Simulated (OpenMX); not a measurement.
# Energy of SiO$_{2}$ along an even scaling of the cell

System: SiO$_{2}$ (P2₁, 12 atoms in the cell).
Method: Kohn-Sham DFT of a periodic cell, LDA, OpenMX 2013 LDA set, no spin polarisation (OpenMX 3.8.5).

The 7 runs differ only in the geometry, by an even scaling of the cell at fixed fractional positions. The structure derives from a Materials Project entry.

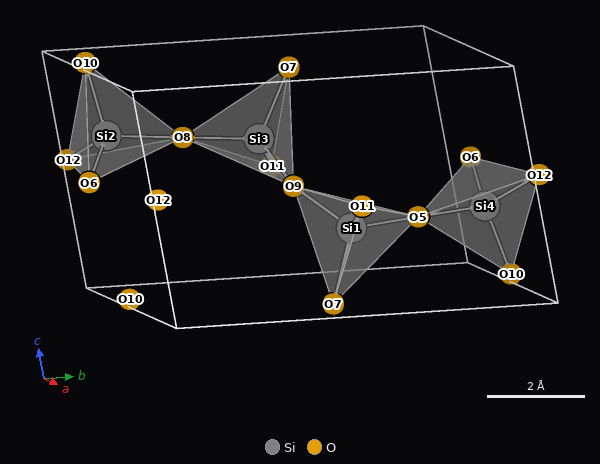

Figure 1. The structure of run 4 (polyhedral view of the cell of the calculation, seen slightly off an axis; polyhedra are completed across the faces of the cell; atoms are numbered from 1 in the order of the input). An atom can appear more than once, as a periodic image.

**Input of run 4**
```
System.CurrrentDirectory             ./
System.Name                          SiO2
DATA.PATH                            ./DFT_DATA13
level.of.stdout                      1
level.of.fileout                     1
Species.Number                       2
<Definition.of.Atomic.Species
  Si  Si7.0-s2p2d1           Si_CA13
  O   O6.0-s2p2d1            O_CA13
Definition.of.Atomic.Species>

Atoms.Number                         12
Atoms.SpeciesAndCoordinates.Unit     FRAC
<Atoms.SpeciesAndCoordinates
    1  Si    0.7108990000    0.5635800000    0.3143190000   2.000  2.000
    2  Si    0.2891010000    0.0635800000    0.6856810000   2.000  2.000
    3  Si    0.3775820000    0.4387900000    0.6476070000   2.000  2.000
    4  Si    0.6224180000    0.9387900000    0.3523930000   2.000  2.000
    5  O     0.6664830000    0.7511410000    0.3340170000   3.000  3.000
    6  O     0.4362910000    0.9651080000    0.5237590000   3.000  3.000
    7  O     0.5591830000    0.5122410000    0.9735950000   3.000  3.000
    8  O     0.3335170000    0.2511410000    0.6659830000   3.000  3.000
    9  O     0.5637090000    0.4651080000    0.4762410000   3.000  3.000
   10  O     0.4408170000    0.0122410000    0.0264050000   3.000  3.000
   11  O     0.0613710000    0.5266410000    0.4709360000   3.000  3.000
   12  O     0.9386290000    0.0266410000    0.5290640000   3.000  3.000
Atoms.SpeciesAndCoordinates>

Atoms.UnitVectors.Unit               Ang
<Atoms.UnitVectors
     5.1867970000    0.0000000000    0.0000000000
     0.0000000000    8.4647160000    0.0000000000
    -2.5510560000    0.0000000000    4.5616380000
Atoms.UnitVectors>

scf.XcType                           LDA
scf.SpinPolarization                 off
scf.ElectronicTemperature            580.226
scf.energycutoff                     400.0
scf.maxIter                          100
scf.EigenvalueSolver                 band
scf.Kgrid                            7 3 7
scf.Mixing.Type                      rmm-diisk
scf.Init.Mixing.Weight               0.05
scf.Min.Mixing.Weight                0.001
scf.Max.Mixing.Weight                0.3
scf.Mixing.History                   25
scf.Mixing.StartPulay                8
scf.criterion                        1.0e-8
scf.stress.tensor                    on
MD.Type                              nomd
Band.dispersion                      on
Band.Nkpath                          11
<Band.kpath
    8   0.000000  0.000000  0.000000    0.000000  0.000000  0.500000  G Y
    5   0.000000  0.000000  0.500000   -0.338434  0.000000  0.666454  Y H
    5  -0.338434  0.000000  0.666454   -0.500000  0.000000  0.500000  H C
    5  -0.500000  0.000000  0.500000   -0.500000  0.500000  0.500000  C E
    5  -0.500000  0.500000  0.500000   -0.661566  0.500000  0.333546  E M1
    5  -0.661566  0.500000  0.333546   -0.500000  0.500000  0.000000  M1 A
    5  -0.500000  0.500000  0.000000   -0.500000  0.000000  0.000000  A X
    5  -0.500000  0.000000  0.000000   -0.661566  0.000000  0.333546  X H1
    5  -0.338434  0.500000  0.666454    0.000000  0.500000  0.500000  M D
    8   0.000000  0.500000  0.500000    0.000000  0.500000  0.000000  D Z
    5   0.000000  0.000000  0.500000    0.000000  0.500000  0.500000  Y D
Band.kpath>
```

Command:
```bash
openmx SiO2.dat -nt 1 > SiO2.std
```

Lattice vectors (Å) and fractional positions of run 4:
```
   5.186797    0.000000    0.000000
   0.000000    8.464716    0.000000
  -2.551056    0.000000    4.561638
Si  0.710899  0.563580  0.314319
Si  0.289101  0.063580  0.685681
Si  0.377582  0.438790  0.647607
Si  0.622418  0.938790  0.352393
O   0.666483  0.751141  0.334017
O   0.436291  0.965108  0.523759
O   0.559183  0.512241  0.973595
O   0.333517  0.251141  0.665983
O   0.563709  0.465108  0.476241
O   0.440817  0.012241  0.026405
O   0.061371  0.526641  0.470936
O   0.938629  0.026641  0.529064
```

Run 5 has the same physical settings and fractional positions; its lattice vectors (Å) are:
```
   5.221148    0.000000    0.000000
   0.000000    8.520775    0.000000
  -2.567951    0.000000    4.591848
```

**Results, with one run withheld**

```csv
run,volume per atom (Å³),"free energy per atom, from the lowest run given (meV)",gap on the mesh (eV)
1,15.688,20.23,6.25
2,16.022,6.40,6.14
3,16.356,0.00,6.03
4,16.690,0.33,5.90
5,17.024,?,?
6,17.357,18.67,5.59
7,17.691,35.59,5.42
```

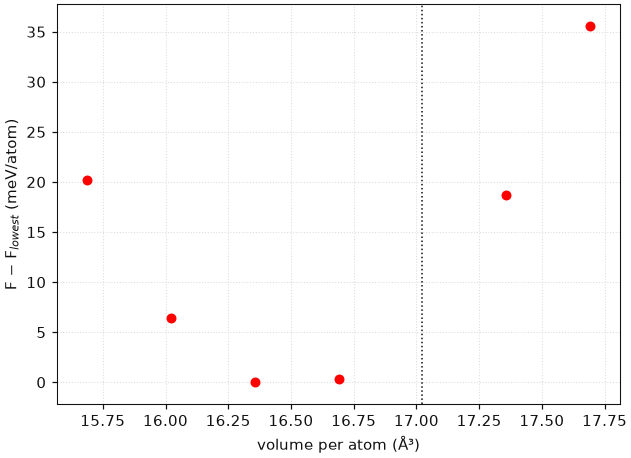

Figure 2. Free energy per atom of the runs given; the dotted line marks run 5.

Fit the runs given and predict run 5.

A cubic polynomial in V^(−2/3) (the Birch–Murnaghan form), fitted to the 6 runs given, misses them by at most 0.01 meV per atom. With x = V^(−2/3) − 0.15362 Å⁻², it reads F = −0.33226 − 960.19 x + 7.4302e+05 x² − 1.8134e+05 x³ (meV per atom). At run 5 it gives 6.76 meV per atom, and the run itself gives 6.74. The fit has its minimum at 16.504 Å³ per atom, where V d²F/dV² gives 153 GPa. Cell shape and fractional positions are held, so this is the stiffness under even scaling; the relaxed bulk modulus wasn't computed. The gap on the mesh goes, without turning, from 6.25 eV in run 1 to 5.42 eV in run 7; run 5 has 5.75 eV. These are gaps of this functional on this mesh, which can miss the band edges; they aren't the measured gap.

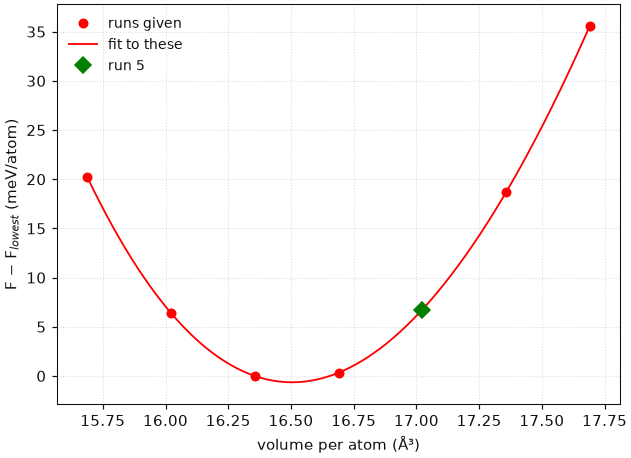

Figure 3. The fit and the withheld run.

**Some lines of the output (run 5)**
```
[...]
  Cell_Volume =   1378.571003847891 (Bohr^3)
        Total energy (Hartree) at MD = 1
   kloop=0
   kloop=1
   kloop=73
```

Notes: With a small basis of atomic orbitals these values can differ much from converged plane-wave results.

Wall-clock times with 12 atoms in the input: LDA single point (6 runs), 3.9 to 6.5 min each; LDA band structure, 4.6 min. They ran on one thread of Intel Xeon Platinum 8488C (Sapphire Rapids). The times give a sense of scale, and aren't a controlled comparison. The hosts were shared, so the times are rough.
